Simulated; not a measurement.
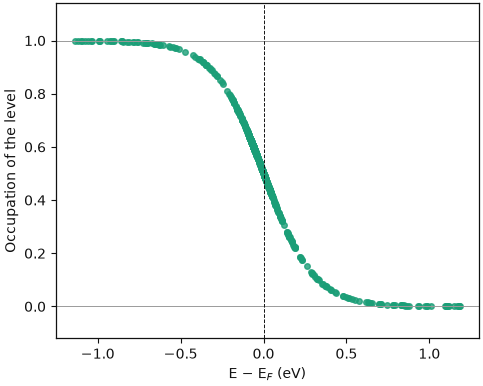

Occupations of the one-electron levels of the k mesh against their energy, from a run on GdIn, space group Pm-3m (No. 221), 4 atoms in the cell, with the program.

> Which smearing scheme was used (Fermi-Dirac, Gaussian, Methfessel-Paxton or cold), and about what width?

Fermi-Dirac smearing with a width of 0.15 eV. The occupations stay between 0 and 1 and have long exponential tails; the slope at the Fermi level is 1/(4 × width).

Timing: the run behind this (4 atoms in its input) took 13 s of wall time on one thread of AMD EPYC 7R43 (Zen 3). The host was shared, and the program was a development build.
